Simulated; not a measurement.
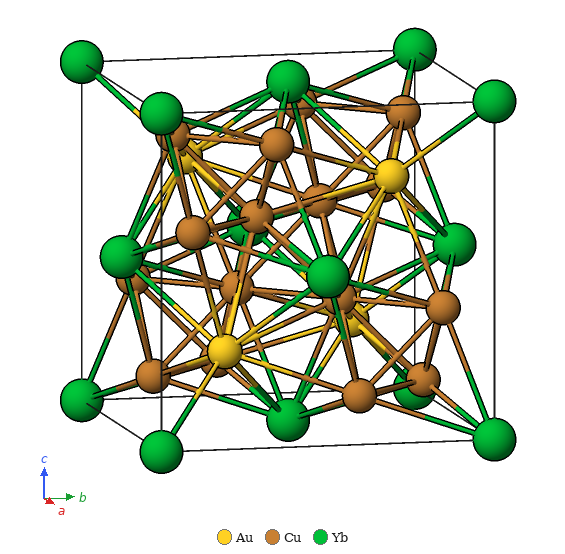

Drawn in the ball-and-stick manner and seen slightly off an axis. Lines trace the edges of the conventional unit cell.

YbCu₄Au, space group F-43m (No. 216), a = 7.141 Å, b = 7.141 Å, c = 7.141 Å, α = 90.00°, β = 90.00°, γ = 90.00°. Its origin is a structure listed in the Materials Project. Earlier steps of the study, as a rule a relaxation of our own, may have changed the cell and positions, so they can lie some per cent off the listed ones. It was run through an electronic-structure code as a DFT input.

This one geometry was computed with an electronic-structure code (DFT, plane waves, PAW) at four levels of theory: LDA, r2SCAN, PBE with spin-orbit coupling and PBEsol.

**Which level gives the highest pressure at this volume, and what does that say about its equilibrium volume?**

Highest: PBE with spin-orbit coupling (-0.7 GPa), which points to the largest equilibrium volume. Lowest, with the smallest volume: LDA (-11.2 GPa). Levels within 0.5 GPa of each other can't be told apart.

**How does the band gap change with the level of theory?**

All levels give a metal.

**Collect the results in a table.**

| level | cutoff (eV) | k-mesh of the run's cell | gap (eV) | pressure (GPa) |
| --- | --- | --- | --- | --- |
| LDA | 420 | 8×8×8 | metal | -11.2 |
| r2SCAN | 500 | 8×8×8 | metal | -4.4 |
| PBE with spin-orbit coupling | 420 | 8×8×8 | metal | -0.7 |
| PBEsol | 420 | 8×8×8 | metal | -6.7 |

Gaps are taken on the k-mesh, the band path or extra points of each run.

Wall time of the runs with 6 atoms in the input: LDA single point, 8.6 s; PBEsol single point, 8.6 s; r2SCAN single point, 23 s; PBE single point with spin-orbit coupling, 92 s. They ran on 4 threads of Arm Neoverse V2. Launch command: `dft run input.yaml --threads 4 --pin off --max-ram 7168MiB --backend cpu --events-out ev --progress --plain --runs-dir out`. Each time covers all that its run computed. The hosts were shared, so the times are rough. The program was a development build.
